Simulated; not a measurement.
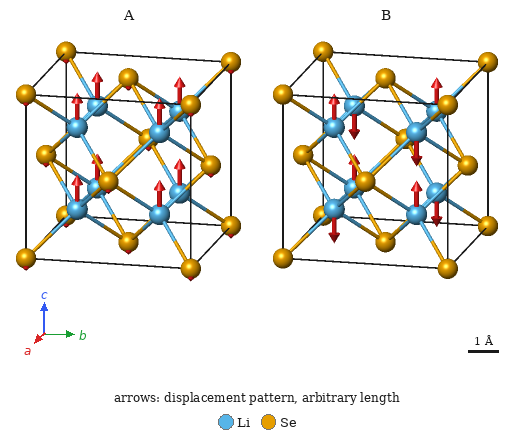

Modes of crystalline Li2Se relaxed at 2 GPa, space group Fm-3m (No. 225), at the zone centre (one member of each degenerate set). The red arrows give the relative displacements of the atoms. Style: ball-and-stick. Shown: the conventional cell (4 times the calculation's cell), slightly off an axis. Lengths and directions refer to the drawn axes.

These are results of DFT PBEsol, scalar-relativistic, plane waves, PAW, not measurements.

Frequencies are those without the non-analytic (LO–TO) term.

> Give the symmetry species and the selection rules of each.

A is T₁u, infrared-active by symmetry (313 cm⁻¹). B is T₂g, Raman-active by symmetry (374 cm⁻¹). The crystal has a centre of inversion, so no mode is both.

Time and hardware: the PBEsol phonon run behind this took 1.8 min of wall time on one thread of Arm Neoverse N1. The host was shared with other jobs. The program was a development build.
